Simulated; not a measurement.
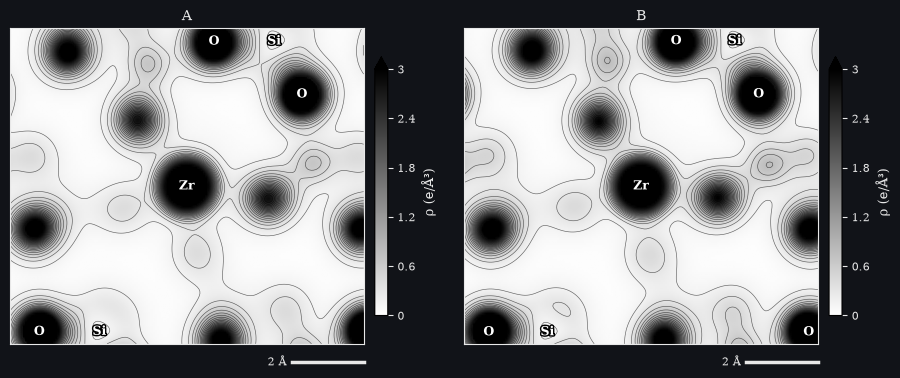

ZrSiO4. The valence electron density of two cells that differ in size and shape, on the (111) plane of each (indices in the axes of the calculation cell), at one length scale and on one colour scale: A has 11.7 Å³ an atom and B 11.2.

Theory: DFT LDA, scalar-relativistic, plane waves, PAW.

The larger cell:

```cif
data_structure
_symmetry_space_group_name_H-M 'P 1'
_symmetry_Int_Tables_number 1
_cell_length_a 5.6717
_cell_length_b 5.6717
_cell_length_c 5.6717
_cell_angle_alpha 107.800
_cell_angle_beta 107.800
_cell_angle_gamma 112.868
_cell_volume 140.08
loop_
_atom_site_label
_atom_site_type_symbol
_atom_site_fract_x
_atom_site_fract_y
_atom_site_fract_z
_atom_site_occupancy
Zr1 Zr 0.75000 0.25000 0.50000 1
Zr2 Zr 0.00000 0.00000 0.00000 1
Si1 Si 0.25000 0.75000 0.50000 1
Si2 Si 0.50000 0.50000 0.00000 1
O1 O 0.13448 0.31909 0.81539 1
O2 O 0.06909 0.75370 0.68461 1
O3 O 0.50370 0.31909 0.18461 1
O4 O 0.06909 0.38448 0.31539 1
O5 O 0.61552 0.93091 0.68461 1
O6 O 0.68091 0.86552 0.18461 1
O7 O 0.24630 0.93091 0.31539 1
O8 O 0.68091 0.49630 0.81539 1
```

The smaller cell: a = 5.618 Å, b = 5.618 Å, c = 5.618 Å, α = 105.16°, β = 105.16°, γ = 118.50°.

Question: What changes from the larger cell to the smaller?

Answer: From the larger cell to the smaller, the shortest Si–O contact goes from 1.68 to 1.63 Å, and the density at its midpoint from 1.1 to 1.2 e/Å³; the pressure goes from −20 to −8 GPa.

PAW datasets: the set soft_1.

Cost: of two timed runs behind this (LDA single point; inputs of 12 atoms), the shorter needed 5.3 s of wall time and the longer 5.4 s, on 4 threads of Arm Neoverse V2. Launch command: `dft run input.yaml --threads 4 --pin off --max-ram 8192MiB --backend cpu --events-out ev --progress --plain --runs-dir out`. The hosts were shared, so the times are rough. The program was a development build.
